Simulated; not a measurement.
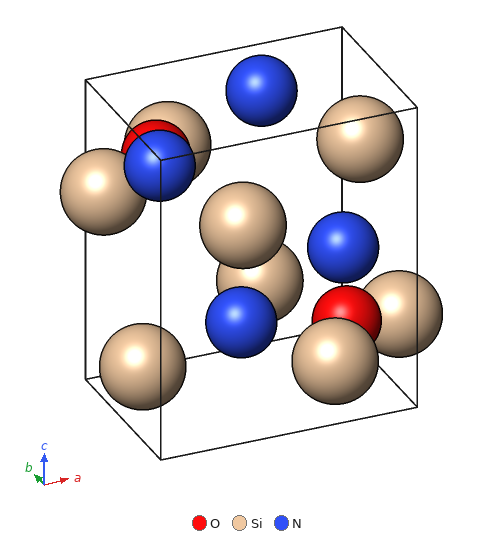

View slightly off an axis, drawn as a spheres-only model. The outline marks the simulation cell.

```yaml
crystal:
  lattice:
    - [4.39922, 2.72319, 0.00000]
    - [4.39922, -2.72319, 0.00000]
    - [0.00000, 0.00000, -4.80913]
  atoms:
    - { symbol: O, position: [0.21270, 0.78730, 0.77000] }
    - { symbol: O, position: [0.78730, 0.21270, 0.27000] }
    - { symbol: Si, position: [0.32790, 0.02570, 0.71850] }
    - { symbol: Si, position: [0.67210, 0.97430, 0.21850] }
    - { symbol: Si, position: [0.97430, 0.67210, 0.71850] }
    - { symbol: Si, position: [0.02570, 0.32790, 0.21850] }
    - { symbol: N, position: [0.34190, 0.09610, 0.37330] }
    - { symbol: N, position: [0.65810, 0.90390, 0.87330] }
    - { symbol: N, position: [0.90390, 0.65810, 0.37330] }
    - { symbol: N, position: [0.09610, 0.34190, 0.87330] }
```

Method used: DFT, PAW plane waves, r2SCAN. It ran with plane-wave cutoff 500 eV, Brillouin-zone sampling on a 6×6×5 mesh, Fermi-Dirac smearing of 0.1 eV, no spin polarisation.

### Give the Bader charge of each element.

Si +3.27 e; N -2.42 e; O -1.70 e.

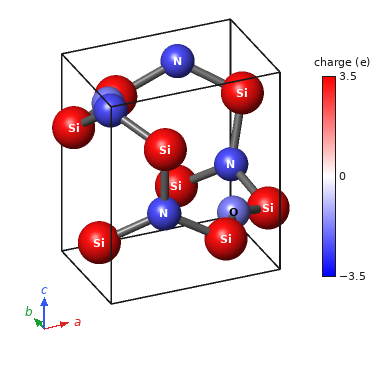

The atoms coloured by those charges.

Note that this is a structure as deposited in the Crystallography Open Database, scaled to 97.5 % of the listed volume, and that it hasn't been relaxed. It was the input of a calculation with the program.

At this level of theory the cell isn't at rest (compressed, at 7 GPa), so its distances can differ from those at equilibrium, the more so the softer the solid.

The run behind this (10 atoms in its input) needed 2.4 min on one thread (processor not recorded). The program was a development build.
